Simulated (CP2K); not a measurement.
# In (P6_3/mmc) in CP2K: band structure with r2SCAN

Aim: the band structure of In with r2SCAN.

Everything below comes from runs of CP2K 2026.2. Logs are shortened: lines on timing, memory, paths and dates and some standing lists are left out, and cuts for length are marked.

**1. Starting point**

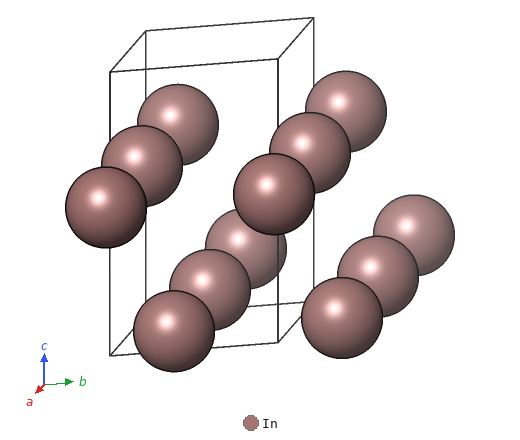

The structure, seen slightly off an axis (indium brown).

This isn't the form of In at room conditions, which is tetragonal.

**2. Band structure, r2SCAN**

in_bands.inp reads:

```
&GLOBAL
  PROJECT in_bands
  RUN_TYPE ENERGY_FORCE
  PRINT_LEVEL LOW
&END GLOBAL
&FORCE_EVAL
  METHOD QS
  STRESS_TENSOR ANALYTICAL
  &DFT
    BASIS_SET_FILE_NAME BASIS_MOLOPT_UZH
    POTENTIAL_FILE_NAME POTENTIAL_UZH
    &MGRID
      CUTOFF 675
      REL_CUTOFF 60
      NGRIDS 4
    &END MGRID
    &QS
      METHOD GPW
      EPS_DEFAULT 1.0E-10
    &END QS
    &KPOINTS
      SCHEME MONKHORST-PACK 9 9 5
      GAMMA_CENTERED T
      SYMMETRY T
      SYMMETRY_BACKEND SPGLIB
    &END KPOINTS
    &SCF
      SCF_GUESS ATOMIC
      EPS_SCF 1.0E-6
      MAX_SCF 100
      ADDED_MOS 10
      CHOLESKY OFF
      EPS_EIGVAL 1.0E-7
      &DIAGONALIZATION ON
        ALGORITHM STANDARD
      &END DIAGONALIZATION
      &MIXING ON
        METHOD BROYDEN_MIXING
        ALPHA 0.4
        BETA 1.5
        NBUFFER 8
      &END MIXING
      &SMEAR ON
        METHOD FERMI_DIRAC
        ELECTRONIC_TEMPERATURE 1160.45
      &END SMEAR
    &END SCF
    &XC
      &XC_FUNCTIONAL
        &MGGA_X_R2SCAN
        &END MGGA_X_R2SCAN
        &MGGA_C_R2SCAN
        &END MGGA_C_R2SCAN
      &END XC_FUNCTIONAL
    &END XC
    &PRINT
      &KPOINTS ON
      &END KPOINTS
      &MULLIKEN ON
      &END MULLIKEN
      &MO ON
        ENERGIES T
        OCCUPATION_NUMBERS T
        &EACH
          QS_SCF 0
        &END EACH
        ADD_LAST NUMERIC
      &END MO
      &BAND_STRUCTURE
        FILE_NAME bands.bs
        ADDED_MOS 6
        &KPOINT_SET
          UNITS B_VECTOR
          NPOINTS 6
          SPECIAL_POINT GAMMA 0.00000000 0.00000000 0.00000000
          SPECIAL_POINT M 0.50000000 0.00000000 0.00000000
          SPECIAL_POINT K 0.33333333 0.33333333 0.00000000
          SPECIAL_POINT GAMMA 0.00000000 0.00000000 0.00000000
          SPECIAL_POINT A 0.00000000 0.00000000 0.50000000
          SPECIAL_POINT L 0.50000000 0.00000000 0.50000000
          SPECIAL_POINT H 0.33333333 0.33333333 0.50000000
          SPECIAL_POINT A 0.00000000 0.00000000 0.50000000
        &END KPOINT_SET
        &KPOINT_SET
          UNITS B_VECTOR
          NPOINTS 6
          SPECIAL_POINT L 0.50000000 0.00000000 0.50000000
          SPECIAL_POINT M 0.50000000 0.00000000 0.00000000
        &END KPOINT_SET
        &KPOINT_SET
          UNITS B_VECTOR
          NPOINTS 6
          SPECIAL_POINT K 0.33333333 0.33333333 0.00000000
          SPECIAL_POINT H 0.33333333 0.33333333 0.50000000
        &END KPOINT_SET
      &END BAND_STRUCTURE
    &END PRINT
  &END DFT
  &SUBSYS
    &CELL
      A 3.3354847820 0.0000000000 0.0000000000
      B -1.6677423910 2.8886145552 0.0000000000
      C 0.0000000000 0.0000000000 5.5091429200
      PERIODIC XYZ
    &END CELL
    &COORD
      SCALED
      In  0.6666666667 0.3333333333 0.7500000000
      In  0.3333333333 0.6666666667 0.2500000000
    &END COORD
    &KIND In
      BASIS_SET TZVP-MOLOPT-SCAN-GTH-q13
      POTENTIAL GTH-SCAN-q13
    &END KIND
    &PRINT
      &ATOMIC_COORDINATES ON
      &END ATOMIC_COORDINATES
      &CELL ON
      &END CELL
      &SYMMETRY ON
      &END SYMMETRY
    &END PRINT
  &END SUBSYS
  &PRINT
    &FORCES ON
    &END FORCES
    &STRESS_TENSOR ON
    &END STRESS_TENSOR
  &END PRINT
&END FORCE_EVAL
```

Potentials or basis: POTENTIAL_UZH In GTH-SCAN-q13; TZVP-MOLOPT-SCAN-GTH basis.

On the command line:

```console
$ OMP_NUM_THREADS=1 cp2k.psmp -i in_bands.inp -o in_bands.out
```

in_bands.out:

```text

 CP2K| version string:                                       CP2K version 2026.2
 CP2K| Input file name                                              in_bands.inp

 GLOBAL| Force Environment number                                              1
 GLOBAL| Basis set file name                                    BASIS_MOLOPT_UZH
 GLOBAL| Potential file name                                       POTENTIAL_UZH
 GLOBAL| MM Potential file name                                     MM_POTENTIAL
 GLOBAL| Coordinate file name                                      __STD_INPUT__
 GLOBAL| Method name                                                        CP2K
 GLOBAL| Project name                                                   in_bands
 GLOBAL| Run type                                                   ENERGY_FORCE
 GLOBAL| FFT library                                                       FFTW3
[... 6 lines left out ...]
 GLOBAL| Total number of message passing processes                             1
 GLOBAL| Number of threads for this process                                    1
 GLOBAL| CPU model name                          Intel(R) Xeon(R) Platinum 8488C

 CELL| Volume [angstrom^3]:                                            53.080206
 CELL| Vector a [angstrom]:       3.335     0.000     0.000   |a| =     3.335485
 CELL| Vector b [angstrom]:      -1.668     2.889     0.000   |b| =     3.335485
 CELL| Vector c [angstrom]:       0.000     0.000     5.509   |c| =     5.509143
 CELL| Angle (b,c), alpha [degree]:                                    90.000000
 CELL| Angle (a,c), beta  [degree]:                                    90.000000
 CELL| Angle (a,b), gamma [degree]:                                   120.000000
 CELL| Numerically orthorhombic:                                              NO
 CELL| Periodicity                                                           XYZ

 CELL_REF| Volume [angstrom^3]:                                        53.080206
 CELL_REF| Vector a [angstrom     3.335     0.000     0.000   |a| =     3.335485
 CELL_REF| Vector b [angstrom    -1.668     2.889     0.000   |b| =     3.335485
 CELL_REF| Vector c [angstrom     0.000     0.000     5.509   |c| =     5.509143
 CELL_REF| Angle (b,c), alpha [degree]:                                90.000000
 CELL_REF| Angle (a,c), beta  [degree]:                                90.000000
 CELL_REF| Angle (a,b), gamma [degree]:                               120.000000
 CELL_REF| Numerically orthorhombic:                                          NO
 CELL_REF| Periodicity                                                       XYZ
[... 9 lines left out ...]
 TOTAL NUMBERS AND MAXIMUM NUMBERS

  Total number of            - Atomic kinds:                                   1
                             - Atoms:                                          2
                             - Shell sets:                                     2
                             - Shells:                                        20
                             - Primitive Cartesian functions:                 12
                             - Cartesian basis functions:                     80
                             - Spherical basis functions:                     68

  Maximum angular momentum of- Orbital basis functions:                        3
                             - Local part of the GTH pseudopotential:          0
                             - Non-local part of the GTH pseudopotential:      4

 MODULE QUICKSTEP: ATOMIC COORDINATES IN ANGSTROM

   Atom Kind Element         X             Y             Z       Z(eff)     Mass
      1    1 In   49      1.667742      0.962872      4.131857  13.0000 114.8180
      2    1 In   49     -0.000000      1.925743      1.377286  13.0000 114.8180

 Crystal Symmetry Information
       International Symbol:                                            P6_3/mmc
       Point Group Symbol:                                                 6/mmm
       Schoenflies Symbol:                                                 D6h^4
       Number of Symmetry Operations:                                         24

 SCF PARAMETERS         Density guess:                                    ATOMIC
[... 9 lines left out ...]
                        --------------------------------------------------------
                        level_shift [a.u.]:                             0.000000
                        added MOs                                        10    0
                        --------------------------------------------------------
                        Mixing method:                            BROYDEN_MIXING
                                                charge density mixing in g-space
                        --------------------------------------------------------
                        Smear method:                                FERMI_DIRAC
[... 24 lines left out ...]
 BRILLOUIN|     6           0.02963       -0.44444       -0.33333        0.00000
[... 28 lines left out ...]
 BRILLOUIN|    35           0.00494        0.00000        0.00000       -0.20000
 BRILLOUIN|    36           0.00247        0.00000        0.00000        0.00000
 *******************************************************************************

 Extrapolation method: initial_guess

 Number of electrons:                                                         26
 Number of occupied orbitals:                                                 13
 Number of molecular orbitals:                                                23

 Number of orbital functions:                                                 68
 Number of independent orbital functions:                                     68

 SCF WAVEFUNCTION OPTIMIZATION

  Step     Update method      Time    Convergence         Total energy    Change
  ------------------------------------------------------------------------------
     1 NoMix/Diag. 0.40E+00   14.1     0.39900227      -111.9156753304 -1.12E+02
     2 Broy./Diag. 0.40E+00   24.9     0.03120172      -112.3439872974 -4.28E-01
     3 Broy./Diag. 0.40E+00   25.1     0.04058244      -111.9842894854  3.60E-01
     4 Broy./Diag. 0.40E+00   23.8     0.03186362      -111.7897721587  1.95E-01
     5 Broy./Diag. 0.40E+00   24.2     0.02782169      -111.7990893997 -9.32E-03
     6 Broy./Diag. 0.40E+00   24.7     0.00631314      -111.8035398474 -4.45E-03
     7 Broy./Diag. 0.40E+00   26.2     0.00773965      -111.8048210155 -1.28E-03
     8 Broy./Diag. 0.40E+00   27.8     0.00093852      -111.8016126780  3.21E-03
     9 Broy./Diag. 0.40E+00   31.4     0.00104522      -111.8015843676  2.83E-05
    10 Broy./Diag. 0.40E+00   27.2     0.00036135      -111.8012645261  3.20E-04
    11 Broy./Diag. 0.40E+00   32.4     0.00001427      -111.8013308663 -6.63E-05
    12 Broy./Diag. 0.40E+00   30.1     0.00001593      -111.8012476975  8.32E-05
    13 Broy./Diag. 0.40E+00   24.9     0.00002862      -111.8012588883 -1.12E-05
    14 Broy./Diag. 0.40E+00   25.2     0.00001064      -111.8012532584  5.63E-06
    15 Broy./Diag. 0.40E+00   21.5     0.00000026      -111.8012526635  5.95E-07

  *** SCF run converged in    15 steps ***

  Electronic density on regular grids:        -25.9999999954        0.0000000046
  Core density on regular grids:               25.9999999974       -0.0000000026
  Total charge density on r-space grids:        0.0000000020
  Total charge density g-space grids:           0.0000000020

  Overlap energy of the core charge distribution:               0.00000000000001
  Self energy of the core charge distribution:               -179.03857464531754
  Core Hamiltonian energy:                                     55.13357391240908
  Hartree energy:                                              25.85023231495222
  Exchange-correlation energy:                                -13.74505024028189
  Electronic entropic energy:                                  -0.00143400593720
  Fermi energy:                                                 0.24818837411109

  Total energy:                                              -111.80125266349819
  Total energy (extrapolated to T->0):                       -111.80053566052959

 MO| EIGENVALUES AND OCCUPATION NUMBERS FOR K POINT 1
 MO|
 MO|  Index      Eigenvalue [a.u.]        Eigenvalue [eV]             Occupation
 MO|      1              -0.311977              -8.489330               2.000000
 MO|      2              -0.311376              -8.472965               2.000000
 MO|      3              -0.309743              -8.428546               2.000000
 MO|      4              -0.308893              -8.405417               2.000000
 MO|      5              -0.303905              -8.269671               2.000000
 MO|      6              -0.300203              -8.168936               2.000000
[... 392 lines left out ...]
 MO|     22               0.788367              21.452552               0.000000
 MO|     23               0.919260              25.014346               0.000000
 MO| Sum:                                                              25.766987
 MO| E(Fermi):            0.248188 a.u.          6.753549 eV

 [... the levels of further k-points ...]

 !-----------------------------------------------------------------------------!
                     Mulliken Population Analysis

 #  Atom  Element  Kind  Atomic population                           Net charge
       1     In       1         13.000007                             -0.000007
       2     In       1         12.999993                              0.000007
 # Total charge                             26.000000                 -0.000000

 !-----------------------------------------------------------------------------!

 KPOINTS| Band Structure Calculation
 KPOINTS| Number of k-point sets                                               3
 KPOINTS| Number of added MOs/bands                                            6
 KPOINTS| Number of k-points in set    1                                      43
 KPOINTS| In units of b-vector [2pi/Bohr]
 KPOINTS| Special point     1       GAMMA     0.000000     0.000000     0.000000
 KPOINTS| Special point     2           M     0.500000     0.000000     0.000000
 KPOINTS| Special point     3           K     0.333333     0.333333     0.000000
 KPOINTS| Special point     4       GAMMA     0.000000     0.000000     0.000000
 KPOINTS| Special point     5           A     0.000000     0.000000     0.500000
 KPOINTS| Special point     6           L     0.500000     0.000000     0.500000
 KPOINTS| Special point     7           H     0.333333     0.333333     0.500000
 KPOINTS| Special point     8           A     0.000000     0.000000     0.500000
 KPOINTS| Number of k-points in set    2                                       7
 KPOINTS| In units of b-vector [2pi/Bohr]
 KPOINTS| Special point     1           L     0.500000     0.000000     0.500000
 KPOINTS| Special point     2           M     0.500000     0.000000     0.000000
 KPOINTS| Number of k-points in set    3                                       7
 KPOINTS| In units of b-vector [2pi/Bohr]
 KPOINTS| Special point     1           K     0.333333     0.333333     0.000000
 KPOINTS| Special point     2           H     0.333333     0.333333     0.500000

 ENERGY| Total FORCE_EVAL ( QS ) energy [hartree]           -111.801252654535901

 FORCES| Atomic forces [hartree/bohr]
 FORCES|   Atom     x               y               z               |f|
 FORCES|      1  3.14792847E-09  3.49410850E-10  2.05671615E-09   3.77645640E-09
 FORCES|      2 -3.13358782E-09 -3.75614910E-10 -2.04111782E-09   3.75853976E-09
 FORCES| Sum     1.43406573E-11 -2.62040598E-11  1.55983321E-11
 FORCES| Total atomic force                                       3.36988897E-11

 STRESS| Analytical stress tensor [bar]
 STRESS|                        x                   y                   z
 STRESS|      x        1.62773105393E+03   4.98183496414E-02  -5.89288456332E-03
 STRESS|      y        4.98183496414E-02   1.62779364373E+03  -3.40157027900E-03
 STRESS|      z       -5.89288456332E-03  -3.40157027900E-03   3.07964376725E+03
 STRESS| 1/3 Trace                                             2.11172282164E+03
 STRESS| Determinant                                           8.15985572527E+09

 STRESS| Eigenvectors and eigenvalues of the analytical stress tensor [bar]
 STRESS|                        1                   2                   3
 STRESS| Eigenvalues   1.62770351653E+03   1.62782118110E+03   3.07964376728E+03
 STRESS|      x           0.875195434980      0.483769522163     -0.000004058785
 STRESS|      y          -0.483769522174      0.875195434980     -0.000002343060
 STRESS|      z           0.000002418729      0.000004014152      0.999999999989
```

It took 8 min on 1 thread of Intel Xeon Platinum 8488C (Sapphire Rapids), shared host; peak memory 0.52 GiB.

Results:

```
Free energy            : -3042.2668 eV
Pressure               : 0.2 GPa
Band gap on the k mesh : none (metal or under the smearing width)
```

Stress tensor (GPa, compression positive):
```
0.16 0.00 0.00
0.00 0.16 0.00
0.00 0.00 0.31
```

Levels at the corners of the path, in eV from the Fermi level:
```csv
point,band 11,band 12,band 13,band 14,band 15,band 16
Γ,-9.99,-4.65,-3.63,8.74,8.74,10.68
M,-5.08,-4.35,0.13,0.27,0.87,3.16
K,-3.49,-3.49,-1.90,1.95,1.95,2.29
Γ,-9.99,-4.65,-3.63,8.74,8.74,10.68
A,-8.56,-8.56,3.07,3.07,9.81,9.81
L,-3.74,-3.74,-2.83,-2.83,5.85,5.85
H,-2.47,-2.47,-1.52,-1.52,-0.43,-0.43
A,-8.56,-8.56,3.07,3.07,9.81,9.81
L,-3.74,-3.74,-2.83,-2.83,5.85,5.85
M,-5.08,-4.35,0.13,0.27,0.87,3.16
K,-3.49,-3.49,-1.90,1.95,1.95,2.29
H,-2.47,-2.47,-1.52,-1.52,-0.43,-0.43
```

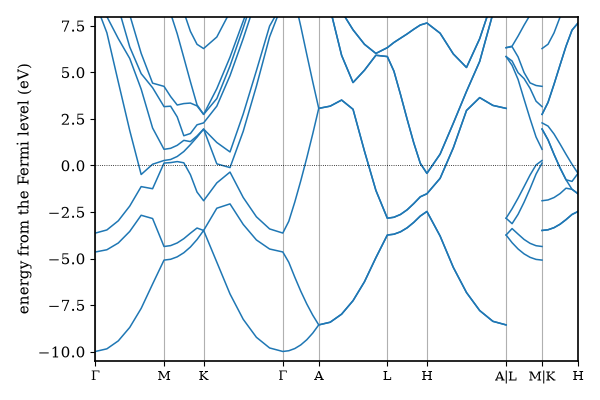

Bands along the path. Deeper bands lie below the picture.

Caveat: spin-orbit coupling is left out, which moves the levels of the heavy elements; the basis of atomic orbitals isn't converged, which shifts pressures, moduli and gaps.
